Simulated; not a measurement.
## Run report: Cu, single-point calculation (part 2 of 2)

Continued. System: Cu (Fm-3m, 16 atoms in the cell). Method: DFT PBE, scalar-relativistic, plane waves, PAW, no spin polarisation; cutoff 420 eV, 5×5×5 k-mesh, Gaussian smearing of 0.1 eV. The structure derives from a Materials Project entry. It belongs to a series of runs on one base structure; here: the perfect crystal in a cell of 16 atoms.

Geometry of the input (Å; fractional positions):
```
3.6298  3.6298  -3.6298
-3.6298  -3.6298  -3.6298
-3.6298  3.6298  3.6298
Cu 0.2500  0.7500  0.0000
Cu 0.5000  0.5000  0.0000
Cu 0.7500  0.2500  0.0000
Cu 0.7500  0.7500  0.5000
Cu -0.0000  0.7500  0.2500
Cu 0.2500  0.5000  0.2500
Cu 0.5000  0.2500  0.2500
Cu 0.7500  0.0000  0.2500
Cu 0.0000  0.0000  0.0000
Cu 0.5000  0.7500  0.7500
Cu 0.7500  0.5000  0.7500
Cu -0.0000  0.5000  0.5000
Cu 0.2500  0.2500  0.5000
Cu 0.5000  0.0000  0.5000
Cu -0.0000  0.2500  0.7500
Cu 0.2500  0.0000  0.7500
```

### Output, continued
```
  k-point 1: bands = ["-96.0365", "-96.0274", "-96.0257", "-96.0257", "-96.0257", "-96.0257", "-96.0240", "-96.0240", "-96.0232", "-96.0232", "-96.0232", "-96.0232", "-96.0222", "-96.0205", "-96.0205", "-96.0201", "-53.4468", "-53.4461", "-53.4461", "-53.4327", "-53.4327", "-53.4327", "-53.4327", "-53.4268", "-53.4268", "-53.4267", "-53.4259", "-53.4259", "-53.4259", "-53.4259", "-53.4146", "-53.4118", "-53.3984", "-53.3984", "-53.3984", "-53.3984", "-53.3958", "-53.3958", "-53.3958", "-53.3921",
      "-53.3921", "-53.3906", "-53.3906", "-53.3903", "-53.3850", "-53.3850", "-53.3850", "-53.3850", "-53.3817", "-53.3743", "-53.3717", "-53.3717", "-53.3717", "-53.3717", "-53.3714", "-53.3714", "-53.3659", "-53.3659", "-53.3659", "-53.3659", "-53.3621", "-53.3584", "-53.3542", "-53.3529", "7.4292", "10.5995", "11.3150", "11.3150", "11.3150", "11.3150", "11.7525", "11.7525", "11.8090", "11.9344", "11.9344", "12.1772", "12.1772", "12.1772", "12.1772", "12.2242",
      "12.2242", "12.2249", "12.4729", "12.9052", "12.9209", "12.9209", "13.0491", "13.0735", "13.0735", "13.0735", "13.0735", "13.0807", "13.0807", "13.0807", "13.0807", "13.1878", "13.1878", "13.1973", "13.2135", "13.2135", "13.2135", "13.2135", "13.3907", "13.3907", "13.3907", "13.3907", "13.4875", "13.5243", "13.5850", "13.5958", "13.9388", "13.9388", "13.9388", "13.9388", "14.0244", "14.0252", "14.0252", "14.0252", "14.0252", "14.1180",
      "14.1572", "14.2080", "14.2080", "14.3197", "14.3672", "14.4119", "14.4119", "14.4119", "14.4119", "14.4612", "14.4612", "14.5915", "14.5967", "14.5967", "14.5967", "14.5967", "14.7109", "14.7608", "14.7608", "14.8263", "14.8835", "14.8835", "15.0183", "15.0183", "15.0362", "15.2175", "15.6154", "15.6154", "15.6154", "15.6154", "16.2913", "16.2913", "17.0476", "17.0476", "17.0476", "17.0476", "17.5715", "17.5715", "18.0329", "18.5673",
      "23.5546", "23.5546", "23.5546", "23.5546", "23.6139", "23.7768", "24.5341", "24.5341", "25.6469", "25.8166", "25.8166", "25.8166", "25.8166", "26.3146", "26.3146", "27.2275", "27.4095", "27.4095", "28.0687", "28.0687", "28.0687", "28.0687", "28.7161"]
  k-point 2: bands = ["-96.0342", "-96.0309", "-96.0265", "-96.0265", "-96.0265", "-96.0265", "-96.0229", "-96.0229", "-96.0224", "-96.0224", "-96.0224", "-96.0224", "-96.0216", "-96.0216", "-96.0208", "-96.0203", "-53.4400", "-53.4400", "-53.4400", "-53.4400", "-53.4388", "-53.4380", "-53.4380", "-53.4306", "-53.4306", "-53.4277", "-53.4277", "-53.4277", "-53.4277", "-53.4265", "-53.4187", "-53.4065", "-53.3957", "-53.3950", "-53.3950", "-53.3950", "-53.3950", "-53.3947", "-53.3947", "-53.3932",
      "-53.3932", "-53.3869", "-53.3869", "-53.3864", "-53.3808", "-53.3795", "-53.3795", "-53.3757", "-53.3757", "-53.3757", "-53.3757", "-53.3747", "-53.3738", "-53.3738", "-53.3738", "-53.3738", "-53.3693", "-53.3674", "-53.3674", "-53.3674", "-53.3674", "-53.3600", "-53.3577", "-53.3546", "8.1341", "9.2422", "10.9710", "10.9710", "10.9710", "10.9710", "11.8910", "11.8910", "12.0111", "12.0111", "12.0979", "12.2486", "12.2486", "12.2486", "12.2486", "12.3998",
      "12.4058", "12.4058", "12.4450", "12.6087", "12.6641", "12.6641", "12.9669", "12.9669", "12.9669", "12.9669", "13.1408", "13.1408", "13.1408", "13.1408", "13.1735", "13.3444", "13.3920", "13.3920", "13.4341", "13.4341", "13.4341", "13.4341", "13.4967", "13.4967", "13.4967", "13.4967", "13.5473", "13.6903", "13.6960", "13.7062", "13.8253", "13.8253", "13.8253", "13.8253", "13.8913", "13.9922", "13.9922", "13.9922", "13.9922", "14.0635",
      "14.0635", "14.0820", "14.0989", "14.2163", "14.3682", "14.4330", "14.5017", "14.5017", "14.6186", "14.6725", "14.6725", "14.6878", "14.6896", "14.6896", "14.6896", "14.6896", "14.7376", "14.7376", "14.7908", "14.8350", "14.8350", "14.8350", "14.8350", "14.8776", "14.8776", "14.9422", "15.1268", "15.1268", "15.1268", "15.1268", "16.5360", "16.5360", "16.9672", "16.9672", "18.2334", "18.2334", "18.2334", "18.2334", "19.9393", "20.6532",
      "21.1983", "21.1983", "21.1983", "21.1983", "21.7090", "23.6556", "24.1108", "24.5788", "25.4332", "25.4332", "25.4332", "25.4332", "26.8887", "26.8887", "26.8945", "26.8945", "27.7935", "27.7935", "27.7971", "27.7971", "28.4299", "28.4299", "29.7126"]
  k-point 9: bands = ["-96.0313", "-96.0285", "-96.0285", "-96.0285", "-96.0285", "-96.0260", "-96.0244", "-96.0244", "-96.0244", "-96.0244", "-96.0203", "-96.0203", "-96.0203", "-96.0203", "-96.0201", "-96.0201", "-53.4528", "-53.4528", "-53.4528", "-53.4528", "-53.4296", "-53.4296", "-53.4222", "-53.4222", "-53.4222", "-53.4222", "-53.4195", "-53.4195", "-53.4195", "-53.4195", "-53.4166", "-53.4117", "-53.4117", "-53.4039", "-53.4039", "-53.4039", "-53.4039", "-53.3921", "-53.3921", "-53.3897",
      "-53.3897", "-53.3897", "-53.3897", "-53.3865", "-53.3780", "-53.3780", "-53.3731", "-53.3731", "-53.3731", "-53.3731", "-53.3705", "-53.3705", "-53.3705", "-53.3705", "-53.3696", "-53.3696", "-53.3696", "-53.3696", "-53.3678", "-53.3678", "-53.3678", "-53.3678", "-53.3659", "-53.3659", "9.0293", "10.0364", "10.0364", "10.0364", "10.0364", "10.8210", "11.5125", "11.5125", "11.5125", "11.5125", "12.3426", "12.3426", "12.4772", "12.4772", "12.4772", "12.4772",
      "12.6200", "12.7128", "12.7128", "12.8453", "12.8453", "12.8453", "12.8453", "12.9870", "12.9870", "12.9870", "12.9870", "13.0391", "13.0391", "13.0391", "13.0391", "13.0472", "13.4313", "13.4313", "13.4869", "13.4869", "13.4869", "13.4869", "13.5411", "13.5411", "13.5411", "13.5411", "13.7791", "13.7791", "13.7791", "13.7791", "13.9656", "13.9787", "13.9787", "14.0691", "14.1993", "14.1993", "14.1993", "14.1993", "14.2843", "14.2843",
      "14.2843", "14.2843", "14.3179", "14.3179", "14.3179", "14.3179", "14.3964", "14.3964", "14.4396", "14.4396", "14.5469", "14.5476", "14.5476", "14.5476", "14.5476", "14.6780", "14.6780", "14.6780", "14.6780", "14.7160", "14.8911", "14.8911", "14.8911", "14.8911", "15.0157", "15.0157", "15.0157", "15.0157", "15.0687", "15.0687", "15.7453", "15.7453", "15.7453", "15.7453", "20.5342", "20.5342", "20.5342", "20.5342", "21.3034", "21.3034",
      "21.4033", "21.4033", "21.4033", "21.4033", "22.8009", "22.8009", "22.8009", "22.8009", "24.0846", "24.0846", "24.3412", "24.3412", "25.0338", "25.0338", "25.0338", "25.0338", "25.7536", "25.7536", "26.4028", "26.4028", "26.4028", "26.4028", "31.8860"]
```

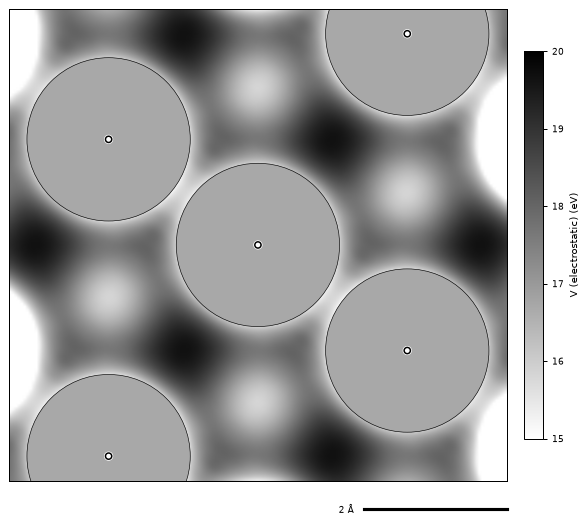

Electrostatic potential (local pseudopotential plus Hartree) felt by an electron on the (100) plane of the calculation cell. Circles mark the nuclei in the plane (Cu). Grey discs, where drawn, cover atomic cores. Atoms in the plane: Cu. Outside the cores the potential energy rises away from the atoms and is highest about 1.8 Å from the nearest atoms; outside the discs it spans about 4 eV, and its zero is arbitrary. The plotted fields are those of the smooth pseudo-waves, so they aren't physical inside the PAW spheres.

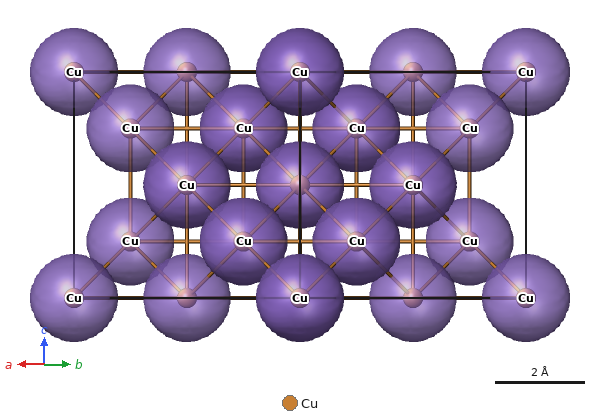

Isosurface of the valence charge density (pseudo) at 0.4 e/Å³ (purple), seen along [110]. Sticks mark near contacts. The outline is the calculation cell. At this value the density breaks into separate islands; it holds about 90 % of the electrons treated as valence (semicore included). It is pinched off along the Cu–Cu (2.57 Å) contacts. On the grid the lowest density along these lines, outside the cores, is 0.26 e/Å³ (Cu–Cu, 2.57 Å).

### Summary

| quantity | value |
| --- | --- |
| outcome | converged |
| space group (tolerance 0.01 Å) | Fm-3m (225) |
| electrons treated | 304 |
| free energy | −106002.8095 eV |
| Fermi energy | 16.496 eV |
| gap on the k-point mesh | none (metallic) |
| pressure | −0.01 GPa |
| largest force (length of the vector) | under 0.001 eV/Å |
| hardware | 4 threads of Intel Xeon @ 2.70GHz, 189 GiB of memory available, shared host |
| wall time | 9.4 s (CPU time 34 s) |
| peak memory | 1.1 GiB |
